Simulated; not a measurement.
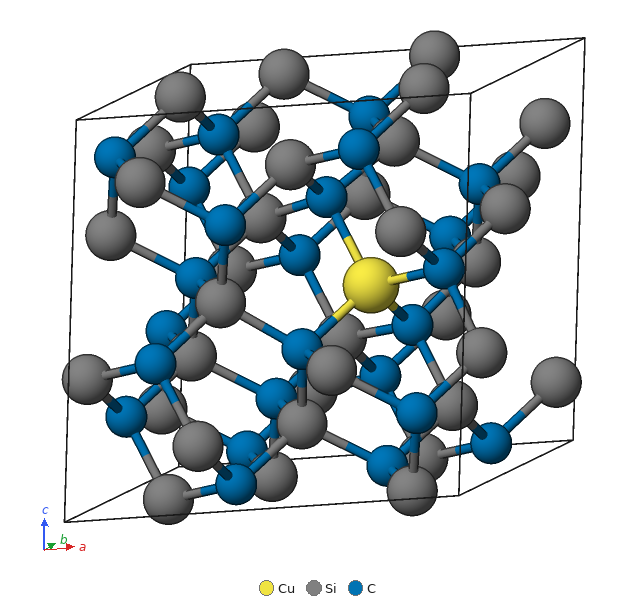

Shown here is a ball-and-stick view of the crystal, taken from a general direction. The edges of the simulation cell are marked. Cell: a = 7.999 Å, b = 7.999 Å, c = 7.999 Å, α = 84.05°, β = 84.05°, γ = 84.05°.

Notes on the structure:

- Its composition is CuSi23C24.
- It takes space group R3 (No. 146) on a rhombohedral (trigonal R) lattice.
- The cell holds 48 atoms (1 Cu, 23 Si, 24 C), Z = 1.
- The coordination shell of Cu holds four C in a tetrahedral arrangement at about 2.0 Å. The coordination shell of Si holds four C in a tetrahedral arrangement at about 1.9 Å.
- The coordination, counted out to bonding distance, is C 4.
- The bonds build a three-dimensional framework.

The model was built from a structure listed in the Materials Project, repeated into a supercell with a point defect put in. The atoms were relaxed in a fixed cell with DFT PBE, scalar-relativistic, plane waves, PAW.

The PBE relaxation behind this (48 atoms in its input) took 63 s (wall time) on 4 threads of AMD EPYC 9R14 (Zen 4), with a peak memory of 1.8 GiB. The host was shared with other jobs. The program was a development build.
